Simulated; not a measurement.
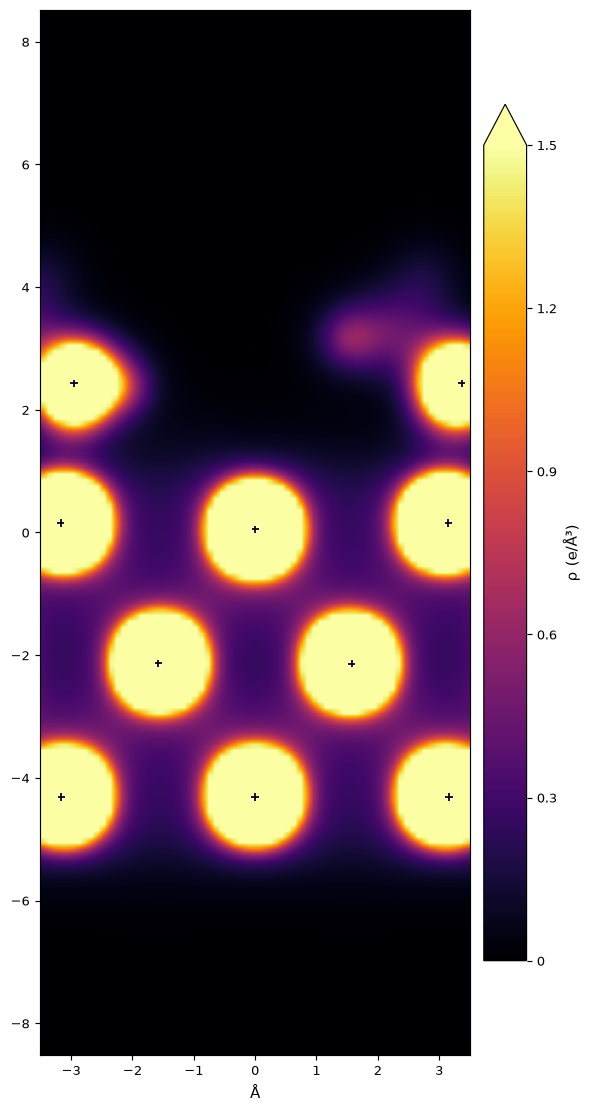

The valence charge density (pseudo) on a plane through atoms (crosses mark nuclei in the plane).

Method: DFT PBE+D3(BJ), scalar-relativistic, plane waves, PAW.

Candidates:
A. SnS$_{2}$, a = 3.67 Å, b = 3.67 Å, c = 5.80 Å, α = 90.00°, β = 90.00°, γ = 120.00°. Space group P-3m1.
B. W (slab), a = 5.47 Å, b = 5.47 Å, c = 24.44 Å, α = 90.00°, β = 90.00°, γ = 109.47°. Not relaxed (largest force component 1.1 eV/Å).
C. H$_{4}$W$_{12}$CO (slab), a = 5.47 Å, b = 5.47 Å, c = 24.44 Å, α = 90.00°, β = 90.00°, γ = 109.47°. 

Question: Which system is this?

Answer: Candidate C: H$_{4}$W$_{12}$CO on the (11̄0) plane of the calculation cell, a cut from vacuum to vacuum, which holds W and O. W–O (2.29 Å): ρ is about 0.42 e/Å³ halfway.

Time and hardware: 3 timed runs behind this (inputs of 3 to 18 atoms) needed 9.2 s to 4.5 min of wall time each, on 2 to 4 threads of Arm Neoverse V2 or Intel Xeon 6975P-C (Granite Rapids). The hosts were shared, so the times are rough. The program was a development build.
